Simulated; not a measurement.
Structure data:

```cif
data_structure
_symmetry_space_group_name_H-M 'C m'
_symmetry_Int_Tables_number 8
_cell_length_a 10.2856
_cell_length_b 6.3444
_cell_length_c 7.5258
_cell_angle_alpha 90.000
_cell_angle_beta 133.106
_cell_angle_gamma 90.000
_cell_volume 358.55
loop_
_atom_site_label
_atom_site_type_symbol
_atom_site_symmetry_multiplicity
_atom_site_Wyckoff_symbol
_atom_site_fract_x
_atom_site_fract_y
_atom_site_fract_z
_atom_site_occupancy
Al1 Al 2 a 0.01630 0.00000 0.51553 1
Al2 Al 2 a 0.49737 0.00000 0.50060 1
Al3 Al 4 b 0.24238 0.75807 0.99663 1
Ga1 Ga 4 b 0.18099 0.73212 0.34373 1
Ga2 Ga 2 a 0.40617 0.50000 0.80484 1
Ga3 Ga 2 a 0.41630 0.00000 0.83479 1
N1 N 4 b 0.97689 0.74574 0.33765 1
N2 N 2 a 0.71893 0.00000 0.82927 1
N3 N 2 a 0.22768 0.00000 0.84062 1
N4 N 2 a 0.32813 0.50000 0.49940 1
N5 N 2 a 0.30934 0.00000 0.49728 1
N6 N 4 b 0.56023 0.25372 0.99907 1
Na1 Na 2 a 0.48876 0.50000 0.16383 1
```

### What crystal do these data define?

Chemical formula NaAl4Ga4N8. The lattice is base-centred monoclinic and the space group Cm (No. 8). There are 34 atoms in the cell: 2 Na, 8 Al, 8 Ga, 16 N. The polyhedra are AlN4 tetrahedra and GaN4 tetrahedra; they share corners. The neighbours of Al are four N in a distorted tetrahedral arrangement at 1.85 to 1.99 Å. Ga is coordinated by four N in a distorted tetrahedral arrangement at 1.85 to 2.07 Å. The bonds build a three-dimensional framework.

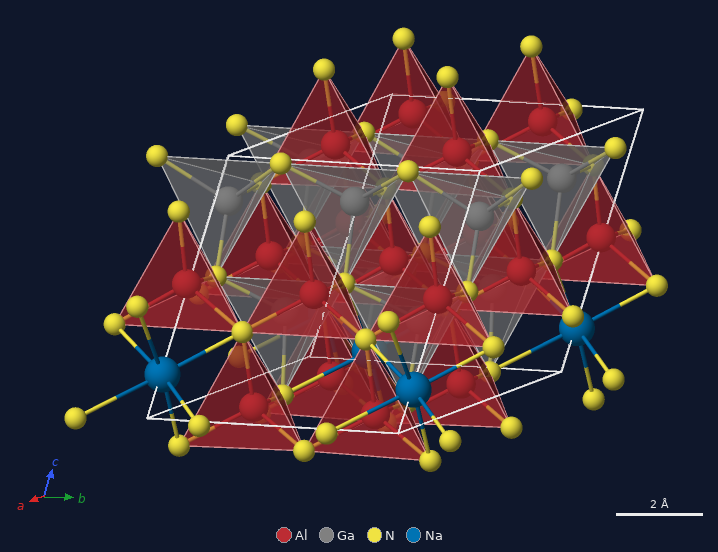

This polyhedral model is shown slightly off an axis. Thin lines show the conventional unit cell, with boundary atoms drawn in all their periodic places. Some neighbours outside the box are added.

The model was built from a structure listed in the Materials Project, repeated into a supercell with a point defect put in. Later steps of the study changed the cell or its atoms. An electronic-structure calculation with the program was run on it.

A run of the PBE path search behind this (17 atoms in its input) needed 89 s of wall time on 4 threads of Intel Xeon Platinum 8488C (Sapphire Rapids), with a peak memory of 0.85 GiB. The command was `dft run input.yaml --threads 4 --pin off --max-ram 8192MiB --backend cpu --events-out ev --progress --plain --runs-dir out`. The host was shared with other jobs. The program was a development build.
